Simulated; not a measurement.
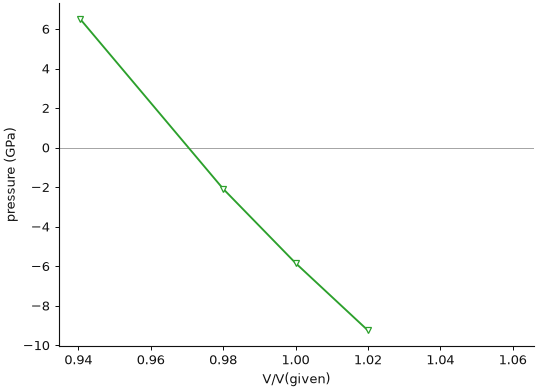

The plot gives the computed pressure against V/V(given) for Ta, space group Fm-3m (No. 225).

Cell as given: a = 2.984 Å, b = 2.984 Å, c = 2.984 Å, α = 60.00°, β = 60.00°, γ = 60.00°; 1 atom.

How it was computed, with an electronic-structure code: periodic Kohn-Sham DFT of a crystal at fixed atoms, scaled to the stated factor times the given cell; pressure positive in compression. Level: PBEsol.

| setting | value |
| --- | --- |
| method | frozen-core PAW |
| relativity | scalar |
| k mesh | 15×15×15 |
| occupations | Fermi–Dirac |
| smearing width | 0.08 eV |
| wave cutoff | 420 eV |
| PAW set | soft_2 |

V(given) is 18.79 Å³/atom.

The point at V/V(given) 1.060 is left out of the plot. What does the calculation give there?

| V/V(given) | pressure (GPa) |
| --- | --- |
| 1.060 | −15.2 |

Note: PAW files made with PBE; no spin-orbit coupling on heavy atoms.

Cost: 5 timed runs behind this took 2.6 to 7.5 s of wall time each (median 2.8 s), on one thread of Arm Neoverse V1 or Intel Xeon Platinum 8375C (Ice Lake). The hosts were shared, and the program was a development build.
